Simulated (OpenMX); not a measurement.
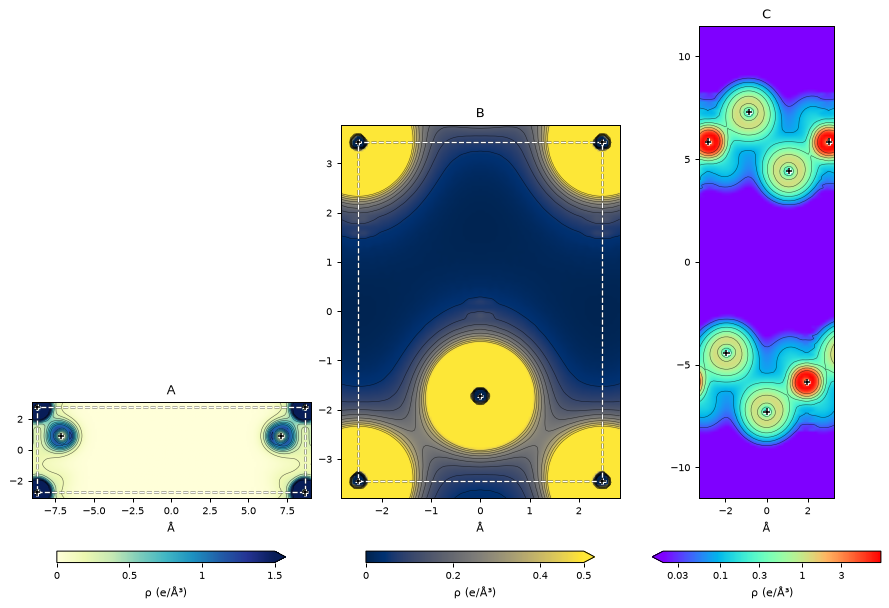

The valence pseudo-density of 3 systems, each on a plane through atoms (crosses mark nuclei in the plane).

Level of theory: Kohn-Sham DFT of a periodic cell, PBE, OpenMX 2013 PBE set in OpenMX 3.8.5.

System 1: TiS$_{2}$ (slab), the (11̄0) plane of the calculation cell, a cut from vacuum to vacuum. 

System 2: MoS$_{2}$, the (110) plane of the conventional cell. Space group P1; a structure from a database of computed crystals, not necessarily the ambient phase; changed on purpose from its base cell (atoms moved at random by about 0.05 A); not relaxed (largest force 1.0 eV/Å).

```
Mo S
1.0
     1.59206   -2.75753    0.00000
     1.59206    2.75753    0.00000
     0.00000    0.00000   17.33460
Mo S
1 2
Direct
  0.01674 0.00290 0.99953
  0.67031 0.33139 0.91056
  0.66656 0.32174 0.08953
```

System 3: Pb, the (010) plane of the conventional cell. Space group I4₁/amd; a cell that goes back to a database of computed crystals (as listed there, or changed since), not necessarily the ambient phase.

**Which map belongs to which system?**

Panel A is system 2, MoS$_{2}$: the plane holds Mo and S. Mo–S (2.42 Å): ρ is about 0.56 e/Å³ halfway. Panel B is system 3, Pb: the plane holds Pb. Pb–Pb (3.02 Å): ρ is about 0.26 e/Å³ halfway. Panel C is system 1, TiS$_{2}$: the plane holds S and Ti. Ti–S (2.43 Å): the density is about 0.44 e/Å³ at the midpoint.

Timing: 3 timed runs behind this (PBE single point; inputs of 2 to 6 atoms) took 2 to 3.7 min of wall time each, on one thread of Arm Neoverse V1 or Intel Xeon 6975P-C (Granite Rapids). Launch command of the longest: `openmx TiS2.dat -nt 1 > TiS2.std`. The hosts were shared, so the times are rough.
